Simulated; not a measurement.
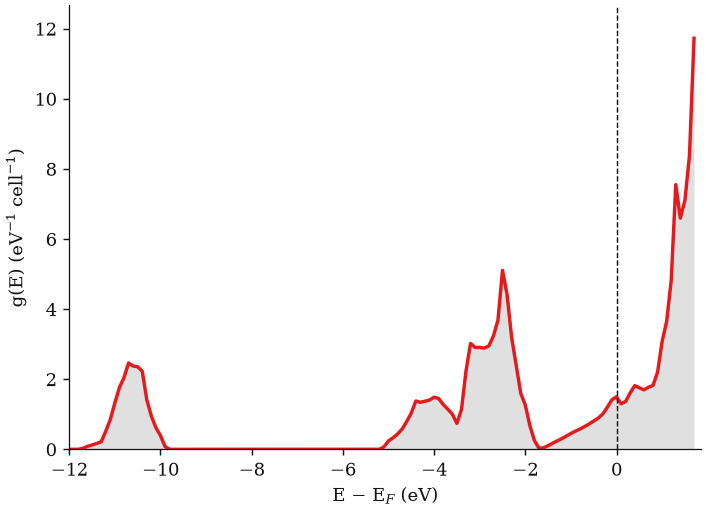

Density of states. Energies are counted from the Fermi level.

Structure: rocksalt ThAs, space group Fm-3m, 2 atoms in the primitive cell; cubic a = 5.972 Å.

BLYP, built-in PAW, no spin polarisation, no spin-orbit coupling, 8×8×8 k mesh in the self-consistent step, 420 eV cutoff, Gaussian smearing of 0.025 eV.

> Metal or insulator, and how many states lie at the Fermi level?

It is a metal. The density of states at the Fermi level is about 1.4 per eV and cell (mean within 0.25 eV), or 0.68 per atom.

The density of states comes from the program's own step for it, whose mesh and broadening can differ from those of the self-consistent step. Spin-orbit coupling is left out, which matters for Th and As. The PAW data sets were made with another functional. The cell is at 7 GPa in this functional.

Time and hardware: the run behind this (2 atoms in its input) took 2.2 s of wall time on 2 threads of Arm Neoverse V1, with a peak memory of 0.35 GiB. The host was shared with other jobs. The program was a development build.
